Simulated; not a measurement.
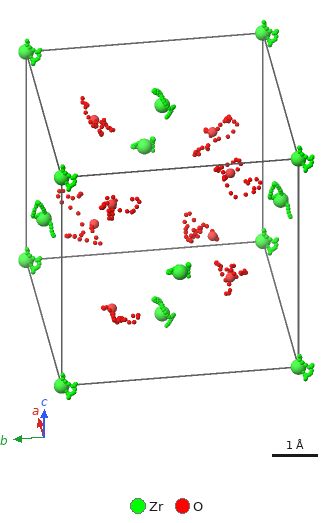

First-principles dynamics of a 12-atom cell of ZrO2 (set up in P4_2/nmc), 224 fs long. The cell was cut from the crystal with space group P4_2/nmc. Dots mark each atom's position at evenly spaced times, in the colour of its element; spheres stand at the starting positions. Seen from a free direction in the simulation cell.

Computed with DFT PBEsol, scalar-relativistic, plane waves, PAW. Run with plane-wave cutoff 420 eV; k-point mesh 2 × 2 × 2; Fermi-Dirac smearing 0.24 eV; low-accuracy preset; volume 1.15 times that of the reference cell; Langevin thermostat (NVT); set temperature 2800 K; time step 1.12 fs; friction 0.02 per fs.

Describe the motion.

Root-mean-square distances from the starting positions over the second half, with the common drift of all atoms taken out: O 0.54 Å, Zr 0.32 Å. Against the typical shortest distance between atoms in the first frame, about 2.2 Å these are large excursions, but over 224 fs one can't yet tell strong vibration from the start of diffusion.

Limits of the set-up: the program's low-accuracy preset was used.

The run took 16 min on 1 thread of Arm Neoverse V1 (shared host), peak memory 0.46 GiB.

PAW datasets: the set soft_1.
